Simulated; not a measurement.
A series of calculations on MnSe

### Relaxation

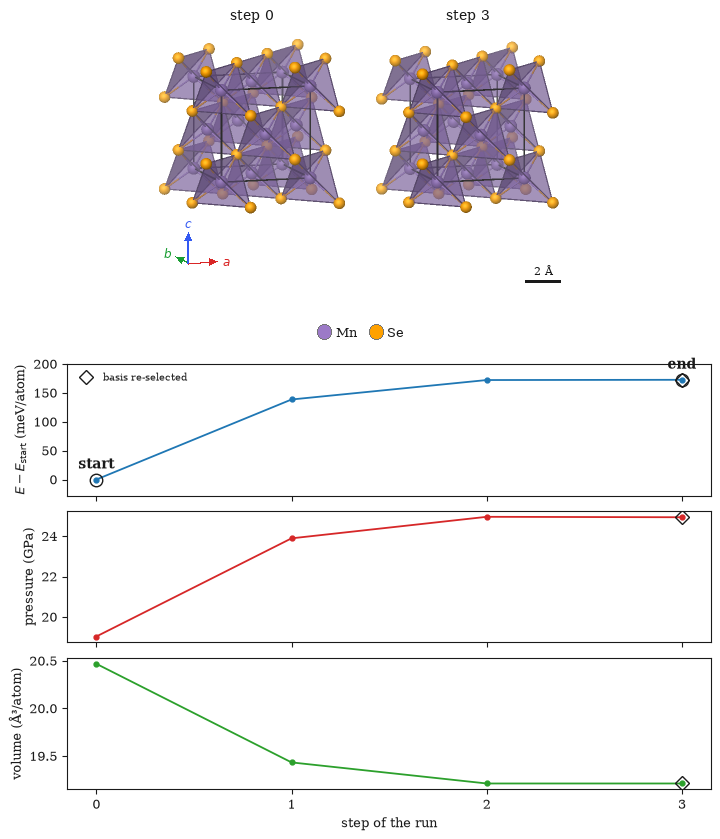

First and last geometry of a relaxation of a crystal of MnSe (set up in F-43m), with the history of the run. Style: polyhedral. Shown: the conventional cell (4 times the calculation's cell), slightly off an axis. Lengths and directions refer to the drawn axes.

Case: relaxed at 25 GPa.

Method: DFT r2SCAN, scalar-relativistic, plane waves, PAW. Settings: plane-wave cutoff 500 eV; k-point mesh 14 × 14 × 14; occupations gaussian; smearing width 0.1 eV; target pressure 25 GPa; collinear spin; cell and atoms relaxed; force threshold 0.008 eV/Å; at most 50 steps.

Question: Did the run converge, and what did it change?

Answer: It converged. Over 2 accepted moves (3 points after the start) the energy rises by 173 meV per atom. With the target pressure of 25 GPa, the enthalpy E + pV changes by −23.6 meV per atom. All forces vanish by symmetry, so only the cell relaxes. The pressure goes from 19.03 to 24.94 GPa. The SCF was repeated once at an unchanged geometry on a basis and grid sized afresh for the cell, which shifted the energy by 0.4 meV per atom at most. No atom moves by more than 0.005 Å relative to the cell. The volume changes by −6.1 %, with a = b = c 5.471 → 5.357 Å (−2.1 %). Among the contacts that change: Mn–Se 2.369 → 2.319 Å. The space group stays F-43m (No. 216). The run took 3.9 min on 1 thread of Arm Neoverse V1, on a shared host, peak memory 0.64 GiB.

```tsv
step	E − E(0), meV/atom	pressure, GPa	volume, Å³/atom	note
0	0.00	19.03	20.469	
1	138.51	23.89	19.433	
2	172.17	24.96	19.212	
3	172.58	24.94	19.212	same geometry, new basis
```

### Relaxation

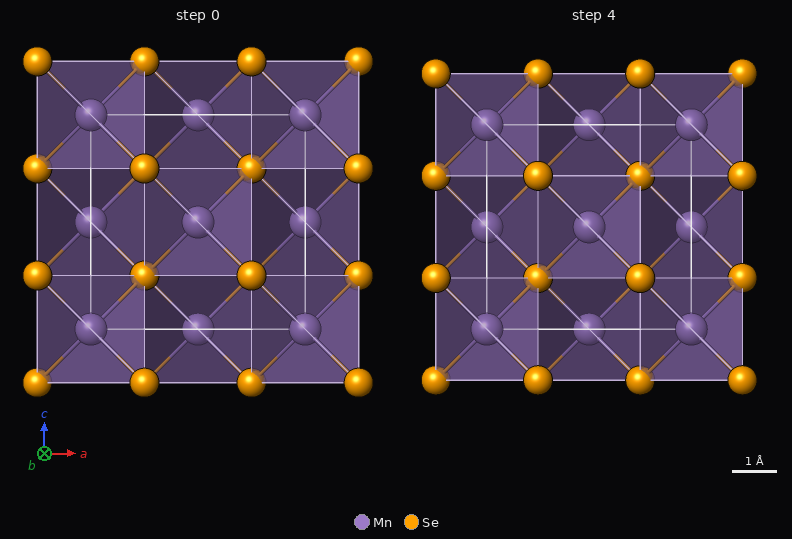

The structure of crystalline MnSe (set up in F-43m) before (left) and after (right) a relaxation, at one scale.

A polyhedral model of the conventional cell (4 times the calculation's cell), seen along the b axis. Lengths and directions refer to the drawn axes.

Case: relaxed at 90 GPa.

These are results of an electronic-structure code, DFT r2SCAN, scalar-relativistic, plane waves, PAW, not measurements. Settings: plane-wave cutoff 500 eV; k-point mesh 14 × 14 × 14; occupations gaussian; smearing width 0.1 eV; target pressure 90 GPa; collinear spin; cell and atoms relaxed; force threshold 0.008 eV/Å; at most 50 steps.

> Describe what moved and what it gained.

Over 3 accepted moves (4 points after the start) the energy rises by 679 meV per atom. With the target pressure of 90 GPa, the enthalpy E + pV changes by −402 meV per atom. All forces vanish by symmetry, so only the cell relaxes. Pressure: 56.38 GPa at the start and 90.02 GPa at the end. The SCF was repeated once at an unchanged geometry on a basis and grid sized afresh for the cell, which shifted the energy by 0.6 meV per atom at most. The atoms keep their places relative to the cell (all moves are under 0.005 Å). Cell: a = b = c 4.902 → 4.679 Å (−4.6 %). Volume −13.1 %. Near-neighbour distances that change, for instance: Mn–Se 2.123 → 2.026 Å. The space group stays F-43m (No. 216). The program noted that the starting moments weren't kept.

### A change

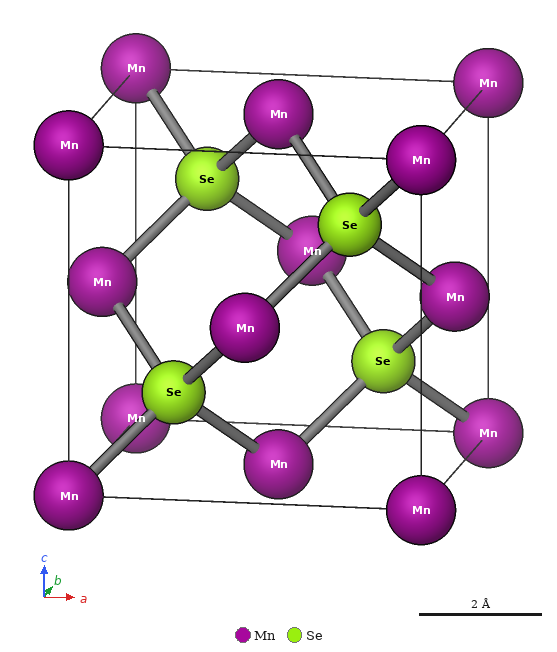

Reference structure: a crystal of MnSe (set up in F-43m). A ball-and-stick model of the conventional cell (4 times the calculation's cell), seen slightly off an axis. Lengths and directions refer to the drawn axes.

Method: DFT r2SCAN, scalar-relativistic, plane waves, PAW. Set-up: plane-wave cutoff 500 eV; occupations gaussian; collinear spin. The k-mesh is chosen for each cell (10×10×10, 14×14×14). Smearing widths differ between the runs.

The variant: The crystal is put under a hydrostatic pressure of 90 GPa. Cell and atoms are relaxed at that pressure.

Input file:
```yaml
crystal:
  lattice:
    - [0.0, 2.4511699939, 2.4511699939]
    - [2.4511699939, 0.0, 2.4511699939]
    - [2.4511699939, 2.4511699939, 0.0]
  atoms:
    - { symbol: Mn, position: [0.0, 0.0, 0.0], spin: 3.41 }
    - { symbol: Se, position: [0.75, 0.75, 0.75] }
basis:
  ecutwfc: 500
kpoints:
  mp_grid: { grid: [14, 14, 14] }
hamiltonian:
  xc: r2scan
scf:
  occupations: { method: gaussian, width: 0.1 }
output:
  forces: true
  stress: true
  eigenvalues: true
  populations: true
magnetization:
  spin_polarized: true
relax:
  adjacent_minimum: "off"
  f_tol: 0.008
  max_steps: 50
  cell: { stress_tol: 0.08, p_target: 90.0 }
```

Launched with:
```bash
dft run input.yaml --threads 1 --pin off --max-ram 2560MiB --backend cpu --events-out ev --progress --plain --runs-dir out
```

What is the effect?

The energy rises by 2286 meV per atom. (The two runs use different k-meshes.) Pressure: 0.0 GPa before, 90.0 GPa after. The absolute magnetisation per cell goes from 5.00 to 0.00 μB (net moment 5.00 and 0.00 μB). Cell: a = b = c 5.922 → 4.679 Å (−21.0 %). Volume −50.7 %. No atom moves by more than 0.005 Å relative to the cell. Some distances before and after: Mn–Se 2.564 → 2.026 Å. The space group stays F-43m (No. 216).

Drawn alike, the variant:

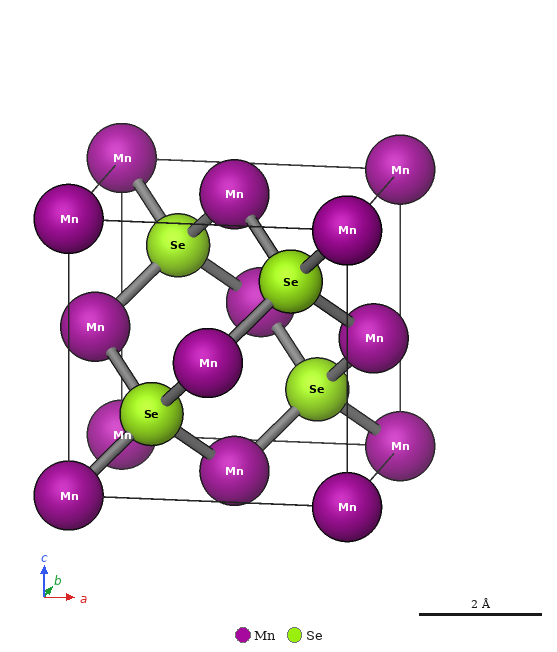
